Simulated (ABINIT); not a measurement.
**CsGeI$_{3}$: G0W0 calculation (part 3 of 3)**

The same run, continued: CsGeI$_{3}$ (R3m, 5 atoms in the cell); Kohn-Sham DFT of a periodic cell, LDA, HGH LDA, G0W0, no spin polarisation (ABINIT 10.8.3); cutoff 380.96 eV, 3×3×3 k-mesh, fixed occupations. The structure derives from an entry of the Crystallography Open Database.

Geometry of the input (Å; fractional positions):
```
4.1791  2.4128  3.5366
-4.1791  2.4128  3.5366
0.0000  -4.8256  3.5366
Cs 0.0100  0.0100  0.0100
I  0.9987  0.5069  0.5069
I  0.5069  0.5069  0.9987
I  0.5069  0.9987  0.5069
Ge 0.5394  0.5394  0.5394
```

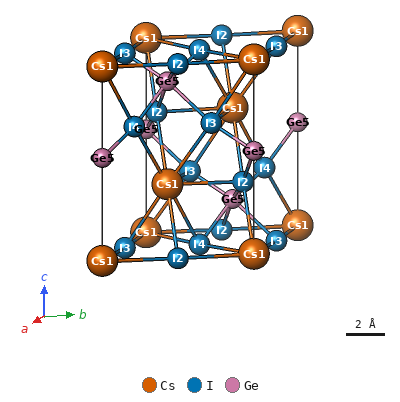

Fig. 1: The structure (ball-and-stick view of the cell 3 times as large as that of the calculation, set on its symmetry axes, seen slightly off an axis; atoms are numbered from 1 in the order of the input). An atom can appear more than once, as a periodic image.

Log, continued:
```
 ------------------------------------------------
 Atom  Sphere_radius  Integrated_density
    1        2.00000          0.00772679
    2        2.00000          2.89655872
    3        2.00000          2.89655872
    4        2.00000          2.89655872
    5        2.00000          1.55221855
================================================================================

 ----iterations are completed or convergence reached----

 Mean square residual over all n,k,spin=   44.955E-14; max=  99.257E-14
 reduced coordinates (array xred) for    5 atoms
       0.010000000000      0.010000000000      0.010000000000
       0.998740000000      0.506930000000      0.506930000000
       0.506930000000      0.506930000000      0.998740000000
       0.506930000000      0.998740000000      0.506930000000
       0.539430000000      0.539430000000      0.539430000000

 cartesian coordinates (angstrom) at end:
    1     -0.00000000000000     0.00000000000081     0.10609799999903
    2      2.05532317113115     1.18664138615078     7.11776115994451
    3     -0.00000000000000    -2.37328277213922     7.11776115991544
    4     -2.05532317113115     1.18664138615078     7.11776115994451
    5      0.00000000000000     0.00000000004351     5.72324441394759
 length scales= 11.305876544928 11.305876544928 11.305876544739 bohr
              =  5.982812212800  5.982812212800  5.982812212700 angstroms
 Eigenvalues (hartree) for nkpt=   6  k points:
 kpt#   1, nband=209, wtk=  0.03704, kpt=  0.0000  0.0000  0.0000 (reduced coord)
  -0.53197   -0.49569   -0.49569   -0.30907   -0.20990   -0.20990   -0.19792   -0.11536
  -0.11536   -0.10951   -0.10598   -0.10586   -0.10586    0.04690    0.07569    0.07731
   0.07731    0.08826    0.08826    0.13843    0.14028    0.14028    0.20296    0.20296
   0.20737    0.28559    0.28559    0.28578    0.29568    0.29568    0.32530    0.34619
   0.34619    0.36028    0.41146    0.41566    0.41566    0.42129    0.42361    0.42361
   0.43406    0.43590    0.43590    0.44344    0.45536    0.45558    0.45558    0.46372
   0.52316    0.52316    0.53974    0.54961    0.54961    0.57038    0.57330    0.57330
   0.57367    0.60717    0.60866    0.60866    0.62849    0.62849    0.68804    0.68804
   0.69941    0.71933    0.72662    0.72662    0.73461    0.73549    0.73549    0.74601
   0.74601    0.75690    0.75690    0.76220    0.76220    0.76223    0.76714    0.77891
   0.86241    0.88172    0.89385    0.89385    0.89720    0.89944    0.89944    0.93461
   0.93461    0.95462    0.96143    0.96143    0.97956    0.98717    0.98717    0.99537
   0.99537    1.00380    1.01482    1.01482    1.07075    1.07075    1.07543    1.10525
   1.12399    1.12490    1.13049    1.13471    1.13471    1.14210    1.14210    1.14529
   1.16580    1.16580    1.16785    1.16785    1.18813    1.19547    1.19547    1.20258
   1.20258    1.21492    1.23230    1.23492    1.23492    1.23613    1.23841    1.24209
   1.24209    1.25506    1.25763    1.25763    1.27811    1.28399    1.28399    1.29435
   1.29435    1.30701    1.30701    1.30773    1.30858    1.33304    1.33304    1.33571
   1.33571    1.34751    1.37008    1.37008    1.37745    1.40014    1.40760    1.42845
   1.42845    1.44441    1.44441    1.45555    1.46221    1.46221    1.47091    1.47091
   1.47688    1.47699    1.48234    1.49544    1.49544    1.52503    1.52503    1.53326
   1.55196    1.55196    1.55269    1.56244    1.58462    1.60141    1.60141    1.61217
   1.61445    1.62109    1.62109    1.62981    1.62981    1.65117    1.65554    1.65554
   1.67743    1.68611    1.68611    1.68863    1.69141    1.69141    1.70248    1.71010
   1.71325    1.71325    1.74899    1.74899    1.75403    1.77836    1.77836    1.77964
   1.78814    1.80018    1.80018    1.80339    1.81387    1.81387    1.82100    1.82107
   1.84343
 prteigrs : prtvol=0 or 1, do not print more k-points.

================================================================================
== DATASET  3 ==================================================================

--- !DatasetInfo
iteration_state: {dtset: 3, }
dimensions: {natom: 5, nkpt: 6, mband: 191, nsppol: 1, nspinor: 1, nspden: 1, mpw: 3623, }
cutoff_energies: {ecut:  14.0, pawecutdg:  -1.0, }
electrons: {nelect:   2.60000000E+01, charge:   0.00000000E+00, occopt:   1.00000000E+00, tsmear:   1.00000000E-02, }
meta: {optdriver: 3, gwcalctyp: 2, }
...

 mkfilename : getwfk/=0, take file _WFK from output of DATASET   2.

 Exchange-correlation functional for the present dataset will be:
  LDA: Perdew-Wang 92 LSD fit to Ceperley-Alder data - ixc=7
  J.P.Perdew and Y.Wang, PRB 45, 13244 (1992)

 SCREENING: Calculation of the susceptibility and dielectric matrices

 Based on a program developped by R.W. Godby, V. Olevano, G. Onida, and L. Reining.
 Incorporated in ABINIT by V. Olevano, G.-M. Rignanese, and M. Torrent.

 Real(R)+Recip(G) space primitive vectors, cartesian coordinates (Bohr,Bohr^-1):
 R(1)=  7.8973545  4.5595397  6.6832054  G(1)=  0.0633123  0.0365534  0.0498763
 R(2)= -7.8973545  4.5595397  6.6832054  G(2)= -0.0633123  0.0365534  0.0498763
 R(3)=  0.0000000 -9.1190794  6.6832054  G(3)=  0.0000000 -0.0731068  0.0498763
 Unit cell volume ucvol=  1.4439052E+03 bohr^3
 Angles (23,13,12)=  8.86163930E+01  8.86163930E+01  8.86163930E+01 degrees
--------------------------------------------------------------------------------

 ==== K-mesh for the wavefunctions ====
 Number of points in the irreducible wedge :     6
 Reduced coordinates and weights :

     1)     0.00000000E+00  0.00000000E+00  0.00000000E+00       0.03704
     2)     3.33333333E-01  0.00000000E+00  0.00000000E+00       0.22222
     3)     3.33333333E-01  3.33333333E-01  0.00000000E+00       0.22222
     4)    -3.33333333E-01  3.33333333E-01  0.00000000E+00       0.22222
     5)     3.33333333E-01  3.33333333E-01  3.33333333E-01       0.07407
     6)    -3.33333333E-01  3.33333333E-01  3.33333333E-01       0.22222

 Together with  6 symmetry operations and time-reversal symmetry
 yields    27 points in the full Brillouin Zone.

 ==== Q-mesh for the screening function ====
 Number of points in the irreducible wedge :     6
 Reduced coordinates and weights :

     1)     0.00000000E+00  0.00000000E+00  0.00000000E+00       0.03704
     2)     3.33333333E-01  0.00000000E+00  0.00000000E+00       0.22222
     3)     3.33333333E-01  3.33333333E-01  0.00000000E+00       0.22222
     4)    -3.33333333E-01  3.33333333E-01  0.00000000E+00       0.22222
     5)     3.33333333E-01  3.33333333E-01  3.33333333E-01       0.07407
     6)    -3.33333333E-01  3.33333333E-01  3.33333333E-01       0.22222

 Together with  6 symmetry operations and time-reversal symmetry
 yields    27 points in the full Brillouin Zone.

 setmesh: FFT mesh size selected  =    30x   30x   30
          total number of points  =        27000

 vcoul_init : cutoff-mode = AUXILIARY_FUNCTION
 q-points for optical limit:   1
     1)      0.000010    0.000020    0.000030

 Number of electrons calculated from density =   26.0000; Expected =   26.0000
 average of density, n =  0.018007
 r_s =    2.3668
 omega_plasma =   12.9441 [eV]

 calculating chi0 at frequencies [eV] :
  1    0.000000E+00    0.000000E+00
  2    1.304348E+00    0.000000E+00
  3    2.608696E+00    0.000000E+00
  4    3.913043E+00    0.000000E+00
  5    5.217391E+00    0.000000E+00
  6    6.521739E+00    0.000000E+00
  7    7.826087E+00    0.000000E+00
  8    9.130435E+00    0.000000E+00
  9    1.043478E+01    0.000000E+00
 10    1.173913E+01    0.000000E+00
 11    1.304348E+01    0.000000E+00
 12    1.434783E+01    0.000000E+00
 13    1.565217E+01    0.000000E+00
 14    1.695652E+01    0.000000E+00
 15    1.826087E+01    0.000000E+00
 16    1.956522E+01    0.000000E+00
 17    2.086957E+01    0.000000E+00
 18    2.217391E+01    0.000000E+00
 19    2.347826E+01    0.000000E+00
 20    2.478261E+01    0.000000E+00
 21    2.608696E+01    0.000000E+00
 22    2.739130E+01    0.000000E+00
 23    2.869565E+01    0.000000E+00
 24    3.000000E+01    0.000000E+00
 25    0.000000E+00    2.096925E+00
 26    0.000000E+00    5.212943E+00
 27    0.000000E+00    9.843328E+00
 28    0.000000E+00    1.672405E+01
 29    0.000000E+00    2.694877E+01
 30    0.000000E+00    4.214265E+01

--------------------------------------------------------------------------------
  q-point number  1        q = ( 0.000000, 0.000000, 0.000000) [r.l.u.]
--------------------------------------------------------------------------------
 For q-point:  0.000010 0.000020 0.000030
  dielectric constant =   3.5516
  dielectric constant without local fields =   4.3969

  Average fulfillment of the sum rule on Im[epsilon] for q-point    1 :     93.86  [%]
--------------------------------------------------------------------------------
  q-point number  2        q = ( 0.333333, 0.000000, 0.000000) [r.l.u.]
--------------------------------------------------------------------------------
  Average fulfillment of the sum rule on Im[epsilon] for q-point    2 :    101.32  [%]

--------------------------------------------------------------------------------
  q-point number  3        q = ( 0.333333, 0.333333, 0.000000) [r.l.u.]
--------------------------------------------------------------------------------
  Average fulfillment of the sum rule on Im[epsilon] for q-point    3 :     99.16  [%]

--------------------------------------------------------------------------------
  q-point number  4        q = (-0.333333, 0.333333, 0.000000) [r.l.u.]
--------------------------------------------------------------------------------
  Average fulfillment of the sum rule on Im[epsilon] for q-point    4 :     99.10  [%]

--------------------------------------------------------------------------------
  q-point number  5        q = ( 0.333333, 0.333333, 0.333333) [r.l.u.]
--------------------------------------------------------------------------------
  Average fulfillment of the sum rule on Im[epsilon] for q-point    5 :     98.17  [%]

--------------------------------------------------------------------------------
  q-point number  6        q = (-0.333333, 0.333333, 0.333333) [r.l.u.]
--------------------------------------------------------------------------------
  Average fulfillment of the sum rule on Im[epsilon] for q-point    6 :     98.13  [%]

================================================================================
== DATASET  4 ==================================================================

--- !DatasetInfo
iteration_state: {dtset: 4, }
dimensions: {natom: 5, nkpt: 6, mband: 191, nsppol: 1, nspinor: 1, nspden: 1, mpw: 3623, }
cutoff_energies: {ecut:  14.0, pawecutdg:  -1.0, }
electrons: {nelect:   2.60000000E+01, charge:   0.00000000E+00, occopt:   1.00000000E+00, tsmear:   1.00000000E-02, }
meta: {optdriver: 4, gwcalctyp: 2, }
...

 mkfilename : getwfk/=0, take file _WFK from output of DATASET   2.

 mkfilename : getscr/=0, take file _SCR from output of DATASET   3.

 Exchange-correlation functional for the present dataset will be:
  LDA: Perdew-Wang 92 LSD fit to Ceperley-Alder data - ixc=7
  J.P.Perdew and Y.Wang, PRB 45, 13244 (1992)

 SIGMA: Calculation of the GW corrections

 Based on a program developped by R.W. Godby, V. Olevano, G. Onida, and L. Reining.
 Incorporated in ABINIT by V. Olevano, G.-M. Rignanese, and M. Torrent.

 Real(R)+Recip(G) space primitive vectors, cartesian coordinates (Bohr,Bohr^-1):
 R(1)=  7.8973545  4.5595397  6.6832054  G(1)=  0.0633123  0.0365534  0.0498763
 R(2)= -7.8973545  4.5595397  6.6832054  G(2)= -0.0633123  0.0365534  0.0498763
 R(3)=  0.0000000 -9.1190794  6.6832054  G(3)=  0.0000000 -0.0731068  0.0498763
 Unit cell volume ucvol=  1.4439052E+03 bohr^3
 Angles (23,13,12)=  8.86163930E+01  8.86163930E+01  8.86163930E+01 degrees
--------------------------------------------------------------------------------

 ==== K-mesh for the wavefunctions ====
 Number of points in the irreducible wedge :     6
 Reduced coordinates and weights :

     1)     0.00000000E+00  0.00000000E+00  0.00000000E+00       0.03704
     2)     3.33333333E-01  0.00000000E+00  0.00000000E+00       0.22222
     3)     3.33333333E-01  3.33333333E-01  0.00000000E+00       0.22222
     4)    -3.33333333E-01  3.33333333E-01  0.00000000E+00       0.22222
     5)     3.33333333E-01  3.33333333E-01  3.33333333E-01       0.07407
     6)    -3.33333333E-01  3.33333333E-01  3.33333333E-01       0.22222

 Together with  6 symmetry operations and time-reversal symmetry
 yields    27 points in the full Brillouin Zone.

 ==== Q-mesh for screening function ====
 Number of points in the irreducible wedge :     6
 Reduced coordinates and weights :

     1)     0.00000000E+00  0.00000000E+00  0.00000000E+00       0.03704
     2)     3.33333333E-01  0.00000000E+00  0.00000000E+00       0.22222
     3)     3.33333333E-01  3.33333333E-01  0.00000000E+00       0.22222
     4)    -3.33333333E-01  3.33333333E-01  0.00000000E+00       0.22222
     5)     3.33333333E-01  3.33333333E-01  3.33333333E-01       0.07407
     6)    -3.33333333E-01  3.33333333E-01  3.33333333E-01       0.22222

 Together with  6 symmetry operations and time-reversal symmetry
 yields    27 points in the full Brillouin Zone.

 vcoul_init : cutoff-mode = AUXILIARY_FUNCTION
 q-points for optical limit:   1
     1)      0.000010    0.000020    0.000030
 setmesh: FFT mesh size selected  =    40x   40x   40
          total number of points  =        64000

 Number of electrons calculated from density =   26.0000; Expected =   26.0000
 average of density, n =  0.018007
 r_s =    2.3668
 omega_plasma =   12.9441 [eV]

 === KS Band Gaps ===
  >>>> For spin  1
   Minimum direct gap =   2.9429 [eV], located at k-point      :  -0.3333  0.3333  0.3333
   Fundamental gap    =   2.9429 [eV], Top of valence bands at :  -0.3333  0.3333  0.3333
                                       Bottom of conduction at :  -0.3333  0.3333  0.3333
 SIGMA fundamental parameters:
 CONTOUR DEFORMATION
 number of plane-waves for SigmaX                 3623
 number of plane-waves for SigmaC and W            467
 number of plane-waves for wavefunctions          3623
 number of bands                                   191
 number of independent spin polarizations            1
 number of spinorial components                      1
 number of k-points in IBZ                           6
 number of q-points in IBZ                           6
 number of symmetry operations                       6
 number of k-points in BZ                           27
 number of q-points in BZ                           27
 number of frequencies for dSigma/dE                 9
 frequency step for dSigma/dE [eV]                0.25
 number of omega for Sigma on real axis              0
 max omega for Sigma on real axis  [eV]           0.00
 zcut for avoiding poles [eV]                     0.10

 EPSILON^-1 parameters (SCR file):
 dimension of the eps^-1 matrix on file            467
 dimension of the eps^-1 matrix used               467
 number of plane-waves for wavefunctions          3623
 number of bands                                   191
 number of q-points in IBZ                           6
 number of frequencies                              30
 number of real frequencies                         24
 number of imag frequencies                          6

 matrix elements of self-energy operator (all in [eV])

 Perturbative Calculation

--- !SelfEnergy_ee
iteration_state: {dtset: 4, }
kpoint     : [  -0.333,    0.333,    0.333, ]
spin       : 1
KS_gap     :    2.943
QP_gap     :    4.045
Delta_QP_KS:    1.102
data: !SigmaeeData |
     Band     E0 <VxcDFT>   SigX SigC(E0)      Z dSigC/dE  Sig(E)    E-E0       E
       13  -2.394 -10.751 -12.502   1.123   0.754  -0.326 -11.225  -0.474  -2.868
       13   0.000   0.000   0.000   0.000   0.000   0.000   0.000   0.000   0.000
       14   0.549 -10.082  -6.443  -2.817   0.764  -0.308  -9.454   0.628   1.177
       14   0.000   0.000   0.000  -0.000   0.000   0.000  -0.000  -0.000  -0.000
...

== END DATASET(S) ==============================================================
================================================================================

 -outvars: echo values of variables after computation  --------
            acell      1.1305876545E+01  1.1305876545E+01  1.1305876545E+01 Bohr
           etotal1    -3.8954322465E+01
           etotal3     0.0000000000E+00
           etotal4     0.0000000000E+00
            fcart1     3.5198554768E-20 -2.5268282235E-15  3.0940724145E-04
                       1.9846029701E-03  1.1458110591E-03  1.4329223133E-03
                       5.6592260420E-20 -2.2916221182E-03  1.4329223133E-03
                      -1.9846029701E-03  1.1458110591E-03  1.4329223133E-03
                      -9.1718495377E-20  3.7632755310E-14 -4.6081741814E-03
            fcart3     0.0000000000E+00  0.0000000000E+00  0.0000000000E+00
                       0.0000000000E+00  0.0000000000E+00  0.0000000000E+00
                       0.0000000000E+00  0.0000000000E+00  0.0000000000E+00
                       0.0000000000E+00  0.0000000000E+00  0.0000000000E+00
                       0.0000000000E+00  0.0000000000E+00  0.0000000000E+00
            fcart4     0.0000000000E+00  0.0000000000E+00  0.0000000000E+00
                       0.0000000000E+00  0.0000000000E+00  0.0000000000E+00
                       0.0000000000E+00  0.0000000000E+00  0.0000000000E+00
                       0.0000000000E+00  0.0000000000E+00  0.0000000000E+00
                       0.0000000000E+00  0.0000000000E+00  0.0000000000E+00
            rprim      6.9851766220E-01  4.0328936030E-01  5.9112669330E-01
                      -6.9851766220E-01  4.0328936030E-01  5.9112669330E-01
                       0.0000000000E+00 -8.0657872060E-01  5.9112669330E-01
           strten1     7.0189999522E-05  7.0189999629E-05  7.1819833318E-05
                      -3.6402030017E-14  0.0000000000E+00  0.0000000000E+00
           strten3     0.0000000000E+00  0.0000000000E+00  0.0000000000E+00
                       0.0000000000E+00  0.0000000000E+00  0.0000000000E+00
           strten4     0.0000000000E+00  0.0000000000E+00  0.0000000000E+00
                       0.0000000000E+00  0.0000000000E+00  0.0000000000E+00
           xangst     -1.1307139409E-20  8.0657923623E-13  1.0609800000E-01
                       2.0553231711E+00  1.1866413862E+00  7.1177611599E+00
                      -6.5233395892E-17 -2.3732827721E+00  7.1177611599E+00
                      -2.0553231711E+00  1.1866413862E+00  7.1177611599E+00
                       2.0059104342E-16  4.3509684896E-11  5.7232444139E+00
             xred      1.0000000000E-02  1.0000000000E-02  1.0000000000E-02
                       9.9874000000E-01  5.0693000000E-01  5.0693000000E-01
                       5.0693000000E-01  5.0693000000E-01  9.9874000000E-01
                       5.0693000000E-01  9.9874000000E-01  5.0693000000E-01
                       5.3943000000E-01  5.3943000000E-01  5.3943000000E-01
 Calculation completed.
```

The ABINIT run behind this (5 atoms in its input) took 29 min of wall time on one thread of Intel Xeon 6975P-C (Granite Rapids). Launch command: `abinit run.abi > log 2>&1`. The host was shared with other jobs, which can slow a run.
